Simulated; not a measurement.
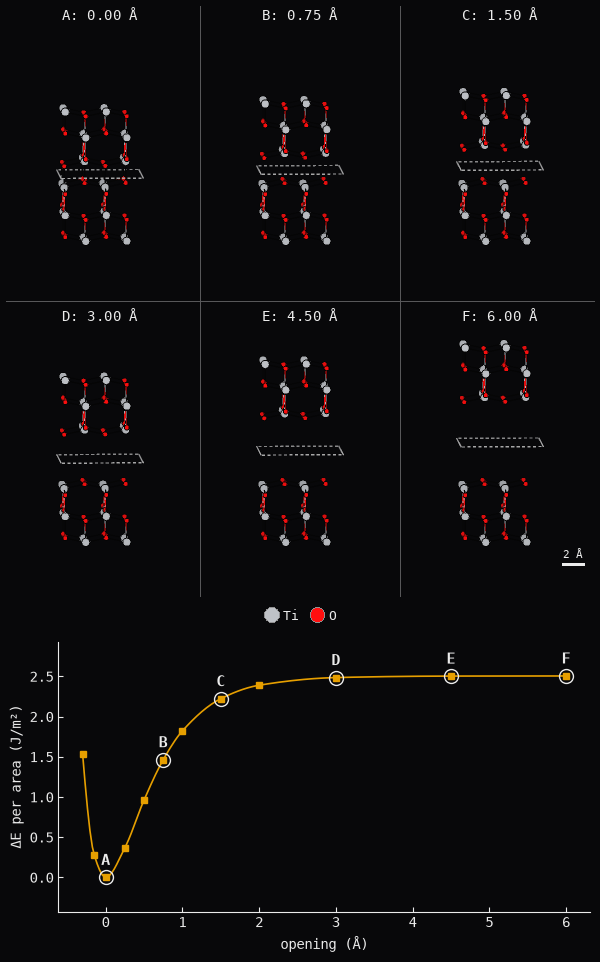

Energy scan for solid TiO2 (I4_1/amd), in which the crystal is pulled apart rigidly along the normal of the (0 0 1) plane of the conventional cell, at a cut between a plane of O below and one of O above, 1.58 Å apart. One cut stands in each cell, which starts 9.5 Å high; nothing is relaxed, and the dashed outline marks the cut. The lettered frames are marked on the plot. Style: ball-and-stick. Shown: the layers on both sides of the cut, from the side, nearly along the cut plane.

All numbers below come from an electronic-structure code, DFT PBEsol, scalar-relativistic, plane waves, PAW. Set-up: plane-wave cutoff 420 eV; k-point mesh 7 × 7 × 3; occupations gaussian; smearing width 0.05 eV; no spin polarisation. Energies (free energies at the smearing named) are counted from the relaxed crystal.

### Describe the profile.

At the widest opening, 6.00 Å, the energy has risen by 2.506 J/m², where the curve has levelled off: this is the ideal work of separation, the sum of the two unrelaxed surface energies of a slab 9.5 Å thick. The steepest rise lies between 0.25 Å and 0.50 Å, with a mean traction of about 24 GPa. Pressing the cut together by 0.30 Å costs 1.530 J/m².

Timing: 12 of the runs behind this (PBEsol single point; inputs of 12 atoms) needed 6.5 to 16 s of wall time each (median 9.8 s), on 2 threads of Intel Xeon Platinum 8259CL (Skylake/Cascade Lake). Launch command: `dft run input.yaml --threads 2 --pin off --max-ram 5120MiB --backend cpu --events-out ev --progress --plain --runs-dir out`. The hosts were shared, and the program was a development build.
